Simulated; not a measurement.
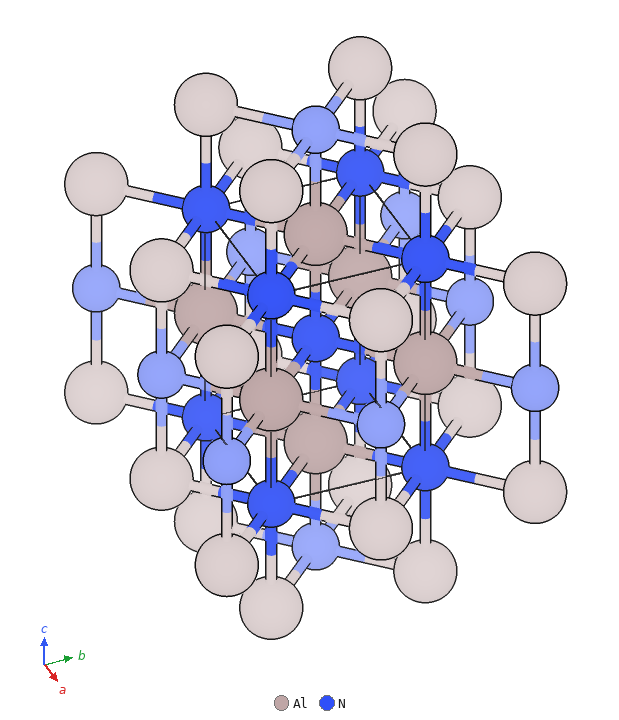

Drawn in the ball-and-stick manner and seen from a general direction. The conventional unit cell is drawn as a box. Bonds that leave the box are completed with the atoms at their other ends, in fainter colours.

AlN, space group I4/mmm (No. 139), a = 2.77 Å, b = 2.77 Å, c = 4.17 Å, α = 90.00°, β = 90.00°, γ = 90.00°.

Method used: DFT PBEsol, scalar-relativistic, plane waves, PAW. It ran with E_cut = 420 eV, k-points about 0.27 Å⁻¹ apart, Gaussian smearing of 0.02 eV, no spin polarisation.

Metal or not?

An insulator at this level, with a gap of 4.45 eV on the k-mesh (the true edges may lie between mesh points, so the gap can be somewhat smaller).

What pressure does the calculation give for this cell?

The computed pressure is 10.6 GPa (compressed: it would expand). The stress isn't hydrostatic: its largest component is 17.0 GPa in size.

Provenance: a structure listed in the Materials Project. The cell was then strained or its atoms displaced on purpose. It was the input of a calculation with the program.

At this level of theory the cell isn't at rest (compressed, at 11 GPa), so its distances can differ from those at equilibrium, the more so the softer the solid.

Time and hardware: the PBEsol single point behind this (2 atoms in its input) needed 3.5 s on one thread (processor not recorded). Command: `dft run input.yaml --threads 1 --pin off --max-ram 1331MiB --backend cpu --events-out ev --progress --plain --runs-dir out`. The program was a development build.
